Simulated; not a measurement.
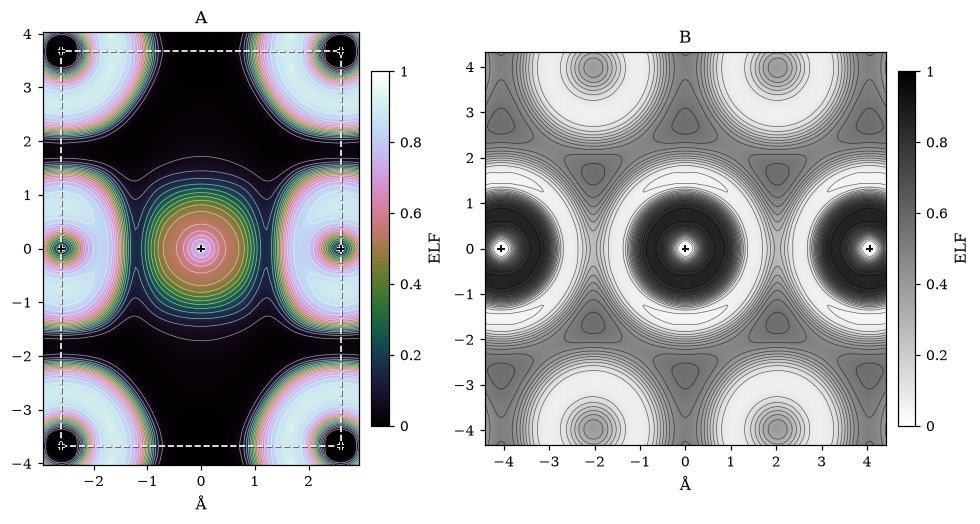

The electron localisation function of 2 systems, each on a plane through atoms (crosses mark nuclei in the plane).

Computed with DFT r2SCAN, scalar-relativistic, plane waves, PAW.

System 1: CsHgCl$_{3}$, the (110) plane of the conventional cell. Space group Pm-3m; computed pressure about 3 GPa in this cell.

System 2: Sr, the (100) plane of the conventional cell. Space group P6₃/mmc.

```
CELL_PARAMETERS angstrom
4.05587 0.00000 0.00000
-2.02793 3.51248 0.00000
0.00000 0.00000 7.96116
ATOMIC_POSITIONS crystal
Sr 0.33333 0.66667 0.25000
Sr 0.66667 0.33333 0.75000
```

> Match each panel to its system.

Panel A is system 1, CsHgCl$_{3}$: the plane holds Cs, Hg and Cl. Hg–Cl (2.60 Å): the ELF peaks at about 0.80 in the valence shell of Cl, 0.7 Å from its nucleus, and drops to about 0.15 between the two atoms. Panel B is system 2, Sr: the plane holds Sr. Sr–Sr (4.06 Å): the ELF is about 0.25 at the midpoint; no localised pair shows between them.

Cost: of two timed runs behind this (inputs of 2 to 5 atoms), the shorter took 24 s of wall time and the longer 79 s, on one thread of Arm Neoverse V2. Of these: r2SCAN single point, 24 s. The hosts were shared with other jobs. The program was a development build.
